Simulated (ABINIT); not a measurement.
Run report: GaAs, geometry relaxation (part 1 of 2)

System: GaAs (P6₃mc, 4 atoms in the cell).
Method: Kohn-Sham DFT of a periodic cell, PBE, spin-orbit coupling, JTH PAW PBE v2.0 (ABINIT 10.8.3).

The structure derives from a Materials Project entry. The run did not end well.

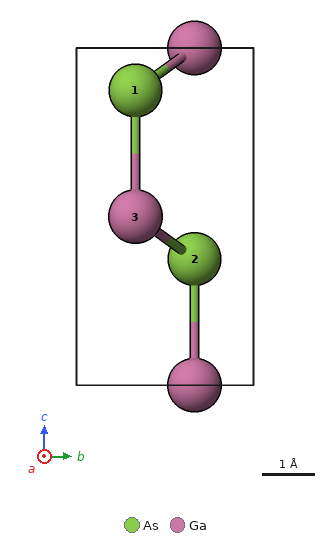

The structure as given in the input (ball-and-stick view of the cell of the calculation, along the a axis; atoms are numbered from 1 in the order of the input).

What the run reported:

- outcome: stopped at the time limit
- space group (tolerance 0.01 Å): P6₃mc (186)
- electrons treated: 56
- free energy: −10502.0678 eV
- Fermi energy: 4.195 eV
- gap on the k-point mesh: 0.06 eV
- pressure: 0.18 GPa
- final volume: 94.74 Å³
- largest force (length of the vector) at the end: 0.008 eV/Å
- final cell: a = 4.049 Å, b = 4.049 Å, c = 6.673 Å, α = 90.00°, β = 90.00°, γ = 120.00°
- hardware: 1 thread of Arm Neoverse V1, 24 GiB of memory available, shared host

What went wrong:

The run was cut off by its time limit, so the output is incomplete.

The input:
```
pp_dirpath "./"
pseudos "As.GGA_PBE-JTH.xml, Ga.GGA_PBE-JTH.xml"

acell 7.5467921916 7.5467921915 12.445942596
rprim
     1.0000000000     0.0000000000     0.0000000000
    -0.5000000000     0.8660254038     0.0000000000
     0.0000000000     0.0000000000     1.0000000000
ntypat 2
znucl 33 31
natom 4
typat 1 1 2 2
chkprim 0
chksymtnons 0
tolsym 1.0e-6
xred
            2/3            1/3   0.8740159000
            1/3            2/3   0.3740159000
            2/3            1/3   0.4999841000
            1/3            2/3   0.9999841000

ecut 462.593566 eV
pawecutdg 34.0
ecutsm 0.5

kptopt 4
ngkpt 6 6 3
nshiftk 1
shiftk 0.0 0.0 0.0

ixc 11

nband 68
occopt 3
tsmear 0.00183747

nspinor 2
nspden 1
pawspnorb 1

nstep 80
tolvrs 1.0e-10

iomode 3
prteig 0
prtebands 0
prtwf 0
prtden 0

ionmov 2
optcell 2
ntime 50
tolmxf 2.0e-5
dilatmx 1.08
```

Launch command:
```bash
abinit run.abi > log 2>&1
```

Log:
```
.Version 10.8.3 of ABINIT
 Symmetries : space group P6_3 (#173); Bravais hP (primitive hexag.)
================================================================================
 Values of the parameters that define the memory need of the present run
     intxc =       0    ionmov =       2      iscf =      17    lmnmax =      18
     lnmax =       6     mgfft =      50  mpssoang =       3    mqgrid =    3529
     natom =       4  nloc_mem =       2    nspden =       1   nspinor =       2
    nsppol =       1      nsym =       6    n1xccc =       1    ntypat =       2
    occopt =       3   xclevel =       2
       mpw =        2609          nfft =       51200          nkpt =          24
 PAW method is used; the additional fine FFT grid is defined by:
   mgfftf=        72    nfftf =    145800
================================================================================
================================================================================

--------------------------------------------------------------------------------
------------- Echo of variables that govern the present computation ------------
--------------------------------------------------------------------------------
 -outvars: echo values of preprocessed input variables --------
            acell      7.5467921916E+00  7.5467921915E+00  1.2445942596E+01 Bohr
              amu      7.49215900E+01  6.97230000E+01
          chkprim           0
      chksymtnons           0
          dilatmx      1.08000000E+00
             ecut      1.70000000E+01 Hartree
           ecutsm      5.00000000E-01 Hartree
           ionmov           2
              ixc          11
           kptopt           4
         kptrlatt        6    0    0      0    6    0      0    0    3
          kptrlen      3.73378278E+01
            natom           4
            nband          68
            ngfft          32      32      50
          ngfftdg          45      45      72
             nkpt          24
          nspinor           2
            nstep          80
             nsym           6
            ntime          50
           ntypat           2
           occopt           3
          optcell           2
        pawcpxocc           2
        pawecutdg      3.40000000E+01 Hartree
        pawspnorb           1
         pawxcdev           0
           prtden           0
        prtebands           0
           prteig           0
            prtwf           0
            rprim      1.0000000000E+00  0.0000000000E+00  0.0000000000E+00
                      -5.0000000000E-01  8.6602540380E-01  0.0000000000E+00
                       0.0000000000E+00  0.0000000000E+00  1.0000000000E+00
          spgroup         173
           tolmxf      2.00000000E-05
           tolsym      1.00000000E-06
           tolvrs      1.00000000E-10
           tsmear      1.83747000E-03 Hartree
            typat      1  1  2  2
           useylm           1
           xangst      1.9967952203E+00  1.1528502579E+00  5.7563641473E+00
                       1.7639794586E-11  2.3057005159E+00  2.4633095545E+00
                       1.9967952203E+00  1.1528502579E+00  3.2929498736E+00
                       1.7639794586E-11  2.3057005159E+00  6.5860044664E+00
            xcart      3.7733960958E+00  2.1785712517E+00  1.0877951719E+01
                       3.3334380686E-11  4.3571425034E+00  4.6549804214E+00
                       3.7733960958E+00  2.1785712517E+00  6.2227734075E+00
                       3.3334380686E-11  4.3571425034E+00  1.2445744706E+01
             xred      6.6666666667E-01  3.3333333333E-01  8.7401590000E-01
                       3.3333333333E-01  6.6666666667E-01  3.7401590000E-01
                       6.6666666667E-01  3.3333333333E-01  4.9998410000E-01
                       3.3333333333E-01  6.6666666667E-01  9.9998410000E-01
            znucl       33.00000   31.00000

================================================================================

 chkinp: Checking input parameters for consistency.

================================================================================
== DATASET  1 ==================================================================

--- !DatasetInfo
iteration_state: {dtset: 1, }
dimensions: {natom: 4, nkpt: 24, mband: 68, nsppol: 1, nspinor: 2, nspden: 1, mpw: 2609, }
cutoff_energies: {ecut:  17.0, pawecutdg:  34.0, }
electrons: {nelect:   5.60000000E+01, charge:   0.00000000E+00, occopt:   3.00000000E+00, tsmear:   1.83747000E-03, }
meta: {optdriver: 0, ionmov: 2, optcell: 2, iscf: 17, paral_kgb: 0, }
...

 Exchange-correlation functional for the present dataset will be:
  GGA: Perdew-Burke-Ernzerhof functional - ixc=11
  J.P.Perdew, K.Burke, M.Ernzerhof, PRL 77, 3865 (1996)

 Real(R)+Recip(G) space primitive vectors, cartesian coordinates (Bohr,Bohr^-1):
 R(1)=  7.5467922  0.0000000  0.0000000  G(1)=  0.1325066  0.0765027  0.0000000
 R(2)= -3.7733961  6.5357138  0.0000000  G(2)=  0.0000000  0.1530055  0.0000000
 R(3)=  0.0000000  0.0000000 12.4459426  G(3)=  0.0000000  0.0000000  0.0803475
 Unit cell volume ucvol=  6.1387961E+02 bohr^3
 Angles (23,13,12)=  9.00000000E+01  9.00000000E+01  1.20000000E+02 degrees

 Coarse grid specifications (used for wave-functions):

 getcut: wavevector=  0.0000  0.0000  0.0000  ngfft=  32  32  50
         ecut(hartree)=     19.829   => boxcut(ratio)=   2.00414

 Fine grid specifications (used for densities):

 getcut: wavevector=  0.0000  0.0000  0.0000  ngfft=  45  45  72
         ecut(hartree)=     39.658   => boxcut(ratio)=   2.04069

--- Pseudopotential description ------------------------------------------------
- pspini: atom type   1  psp file is ./As.GGA_PBE-JTH.xml
 Pseudopotential format is: paw10
 basis_size (lnmax)=  6 (lmn_size= 18), orbitals=   0   0   1   1   2   2
 Spheres core radius: rc_sph= 2.10391912
 Shapefunction is BESSEL type: shapef(r,l)=aa(1,l)*jl(q(1,l)*r)+aa(2,l)*jl(q(2,l)*r)
 Radius for shape functions =  1.70360438
 Compensation charge density is not taken into account in XC energy/potential

- pspini: atom type   2  psp file is ./Ga.GGA_PBE-JTH.xml
 Pseudopotential format is: paw10
 basis_size (lnmax)=  6 (lmn_size= 18), orbitals=   0   0   1   1   2   2
 Spheres core radius: rc_sph= 2.10359248
 Shapefunction is BESSEL type: shapef(r,l)=aa(1,l)*jl(q(1,l)*r)+aa(2,l)*jl(q(2,l)*r)
 Radius for shape functions =  1.80829011
 Compensation charge density is not taken into account in XC energy/potential

   5.26994327E+03                                ecore*ucvol(ha*bohr**3)
--------------------------------------------------------------------------------

================================================================================

=== [ionmov= 2] Broyden-Fletcher-Goldfarb-Shanno method (forces)
================================================================================

--- Iteration: ( 1/50) Internal Cycle: (1/1)
--------------------------------------------------------------------------------

---SELF-CONSISTENT-FIELD CONVERGENCE--------------------------------------------

--- !BeginCycle
iteration_state: {dtset: 1, itime: 1, icycle: 1, }
solver: {iscf: 17, nstep: 80, nline: 4, wfoptalg: 10, }
tolerances: {tolvrs: 1.00E-10, }
...

     iter   Etot(hartree)      deltaE(h)  residm     nres2
 ETOT  1  -384.38675336203    -3.844E+02 2.328E+01 2.853E+00
 ETOT  2  -385.94840717199    -1.562E+00 1.345E-02 1.364E+00
 ETOT  3  -385.94303952501     5.368E-03 6.905E-03 2.621E-01
 ETOT  4  -385.94242508768     6.144E-04 2.294E-03 3.327E-02
 ETOT  5  -385.94249532819    -7.024E-05 4.601E-04 1.190E-02
 ETOT  6  -385.94260443317    -1.091E-04 3.658E-04 1.203E-03
 ETOT  7  -385.94261641890    -1.199E-05 4.092E-04 1.408E-04
 ETOT  8  -385.94262057520    -4.156E-06 1.988E-04 1.475E-05
 ETOT  9  -385.94262090541    -3.302E-07 1.166E-04 1.213E-06
 ETOT 10  -385.94262094323    -3.782E-08 1.004E-04 7.656E-08
 ETOT 11  -385.94262094475    -1.519E-09 3.839E-05 7.888E-09
 ETOT 12  -385.94262094478    -3.274E-11 5.895E-05 8.530E-10
 ETOT 13  -385.94262094479    -1.103E-11 2.465E-05 9.988E-11

 At SCF step   13       nres2   =  9.99E-11 < tolvrs=  1.00E-10 =>converged.

 Cartesian components of stress tensor (hartree/bohr^3)
  sigma(1 1)= -9.84337395E-05  sigma(3 2)=  0.00000000E+00
  sigma(2 2)= -9.84337396E-05  sigma(3 1)=  0.00000000E+00
  sigma(3 3)= -9.28270116E-05  sigma(2 1)= -1.06229615E-13

--- !ResultsGS
iteration_state: {dtset: 1, itime: 1, icycle: 1, }
comment   : Summary of ground state results
lattice_vectors:
- [  7.5467922,   0.0000000,   0.0000000, ]
- [ -3.7733961,   6.5357138,   0.0000000, ]
- [  0.0000000,   0.0000000,  12.4459426, ]
lattice_lengths: [   7.54679,    7.54679,   12.44594, ]
lattice_angles: [ 90.000,  90.000, 120.000, ] # degrees, (23, 13, 12)
lattice_volume:   6.1387961E+02
convergence: {deltae: -1.103E-11, res2:  9.988E-11, residm:  2.465E-05, diffor: null, }
etotal    :  -3.85942621E+02
entropy   :   0.00000000E+00
fermie    :   1.73848191E-01
cartesian_stress_tensor: # hartree/bohr^3
- [ -9.84337395E-05,  -1.06229615E-13,   0.00000000E+00, ]
- [ -1.06229615E-13,  -9.84337396E-05,   0.00000000E+00, ]
- [  0.00000000E+00,   0.00000000E+00,  -9.28270116E-05, ]
pressure_GPa:   2.8410E+00
xred      :
- [  6.6667E-01,   3.3333E-01,   8.7402E-01, As]
- [  3.3333E-01,   6.6667E-01,   3.7402E-01, As]
- [  6.6667E-01,   3.3333E-01,   4.9998E-01, Ga]
- [  3.3333E-01,   6.6667E-01,   9.9998E-01, Ga]
cartesian_forces: # hartree/bohr
- [ -4.28152013E-28,  -1.23596840E-27,  -3.76762030E-04, ]
- [ -4.28152013E-28,  -1.23596840E-27,  -3.76762030E-04, ]
- [  7.13586688E-28,   1.40076419E-27,   3.76762030E-04, ]
- [  1.42717338E-28,   1.07117261E-27,   3.76762030E-04, ]
force_length_stats: {min:   3.76762030E-04, max:   3.76762030E-04, mean:   3.76762030E-04, }
...

 Integrated electronic density in atomic spheres:
 ------------------------------------------------
 Atom  Sphere_radius  Integrated_density
    1        2.10392         12.71382189
    2        2.10392         12.71382189
    3        2.10359         11.05784578
    4        2.10359         11.05784578

---OUTPUT-----------------------------------------------------------------------

 Cartesian coordinates (xcart) [bohr]
  3.77339609581667E+00  2.17857125167949E+00  1.08779517193913E+01
  3.33343806855311E-11  4.35714250335898E+00  4.65498042139128E+00
  3.77339609581667E+00  2.17857125167949E+00  6.22277340751272E+00
  3.33343806855311E-11  4.35714250335898E+00  1.24457447055127E+01
 Reduced coordinates (xred)
  6.66666666666667E-01  3.33333333333333E-01  8.74015900000000E-01
  3.33333333333333E-01  6.66666666666666E-01  3.74015900000000E-01
  6.66666666666667E-01  3.33333333333333E-01  4.99984100000000E-01
  3.33333333333333E-01  6.66666666666666E-01  9.99984100000000E-01
 Cartesian forces (fcart) [Ha/bohr]; max,rms= 3.76762E-04 2.17524E-04 (free atoms)
 -4.28152012901818E-28 -1.23596839950562E-27 -3.76762029937297E-04
 -4.28152012901818E-28 -1.23596839950562E-27 -3.76762029937297E-04
  7.13586688169697E-28  1.40076418610462E-27  3.76762029937297E-04
  1.42717337633939E-28  1.07117261290662E-27  3.76762029937297E-04
 Gradient of E wrt nuclear positions in reduced coordinates (gred)
  3.23117426778526E-27  6.46234853557053E-27  4.68915859695203E-03
  3.23117426778526E-27  6.46234853557053E-27  4.68915859695203E-03
 -5.38529044630877E-27 -6.46234853557053E-27 -4.68915859695203E-03
 -1.07705808926175E-27 -6.46234853557053E-27 -4.68915859695203E-03
 Scale of Primitive Cell (acell) [bohr]
  7.54679219160000E+00  7.54679219150000E+00  1.24459425960000E+01
 Real space primitive translations (rprimd) [bohr]
  7.54679219160000E+00  0.00000000000000E+00  0.00000000000000E+00
 -3.77339609575000E+00  6.53571375503847E+00  0.00000000000000E+00
  0.00000000000000E+00  0.00000000000000E+00  1.24459425960000E+01
 Unitary Cell Volume (ucvol) [Bohr^3]=  6.13879609416273E+02
 Angles (23,13,12)= [degrees]
  9.00000000000000E+01  9.00000000000000E+01  1.19999999999554E+02
 Lengths [Bohr]
  7.54679219160000E+00  7.54679219160171E+00  1.24459425960000E+01
 Stress tensor in cartesian coordinates (strten) [Ha/bohr^3]
 -9.84337394784370E-05 -1.06229615060280E-13  0.00000000000000E+00
 -1.06229615060280E-13 -9.84337396094711E-05  0.00000000000000E+00
  0.00000000000000E+00  0.00000000000000E+00 -9.28270116279349E-05
 Total energy (etotal) [Ha]= -3.85942620944790E+02

--- Iteration: ( 2/50) Internal Cycle: (1/1)
```
